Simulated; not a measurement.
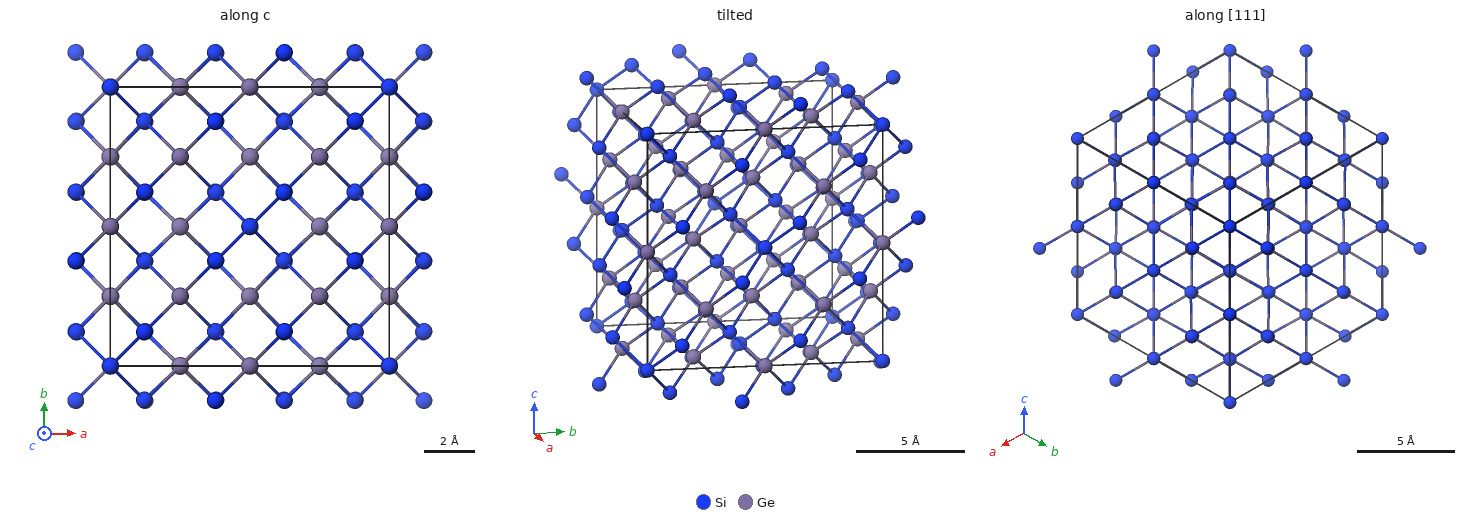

Ball-and-stick drawing of the structure, looking along the c axis, slightly off an axis and along [111]. The conventional unit cell is drawn as a box. Some atoms of the next cells are drawn as well.

Contacts drawn as bonds: Ge–Si up to 3.00 Å, Si–Si up to 2.58 Å (cut-off distances).

The composition is Si9Ge7.

> Give the coordination environment of Ge.

Each Ge has four Si in a tetrahedral arrangement at about 2.4 Å.

> How far does the bonding extend?

The bonds build a three-dimensional framework.

The structure was taken from a structure listed in the Materials Project, repeated into a supercell with a point defect put in. The atoms were relaxed in a fixed cell with DFT PBE, scalar-relativistic, plane waves, PAW.

The PBE relaxation behind this (16 atoms in its input) took 4.7 s on 4 threads of Arm Neoverse V1, with a peak memory of 0.57 GiB. The host was shared with other jobs. The program was a development build.
